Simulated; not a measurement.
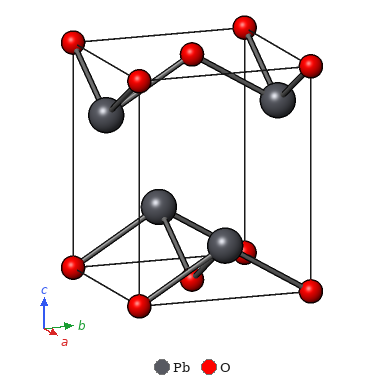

System: PbO, space group P4/nmm (No. 129). The picture shows the cell.

Starting cell:
```xyz
4
Lattice="3.9804 0.0000 0.0000 0.0000 3.9804 0.0000 0.0000 0.0000 5.0009" Properties=species:S:1:pos:R:3 pbc="T T T"
Pb    0.0000    1.9902    1.1834
Pb    1.9902    0.0000    3.8175
O     0.0000    0.0000    0.0000
O     1.9902    1.9902    0.0000
```

Computed with an electronic-structure code: Born effective charges by linear response at the zone centre, in units of the proton charge, Cartesian axes of the given cell; DFT, r2SCAN, plane waves, PAW. Level: r2SCAN, no spin polarisation.

```json
{"setting": "periodic directions", "value": "3"}
{"setting": "potentials", "value": "PAW"}
{"setting": "wave cutoff", "value": "500 eV"}
{"setting": "k mesh", "value": "6×6×4"}
```

What does the calculation give for the mean Born effective charge of each atom? The cases: Pb 1; Pb 2; O 1; O 2.

All are equal in size, 2.91 e, and the charges add up to 0.00 e. Pb 1, Pb 2, O 1 and O 2 are equally anisotropic; for Pb 1: its diagonal components run from 2.34 to 3.20 e.

| atom | mean Born effective charge (e) | Born charge xx (e) | Born charge zz (e) |
| --- | --- | --- | --- |
| Pb 1 | 2.91 | 3.201 | 2.336 |
| Pb 2 | 2.91 | 3.201 | 2.336 |
| O 1 | −2.91 | −3.201 | −2.336 |
| O 2 | −2.91 | −3.201 | −2.336 |

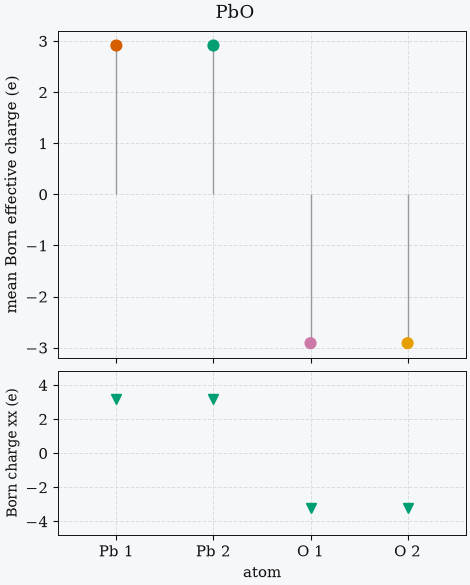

The run behind this (4 atoms in its input) needed 46 s of wall time on 4 threads of Arm Neoverse V1, with a peak memory of 1.1 GiB. The command was `dft run input.yaml --threads 4 --pin off --max-ram 7372MiB --backend cpu --events-out ev --progress --plain --runs-dir out`. The host was shared, and the program was a development build.
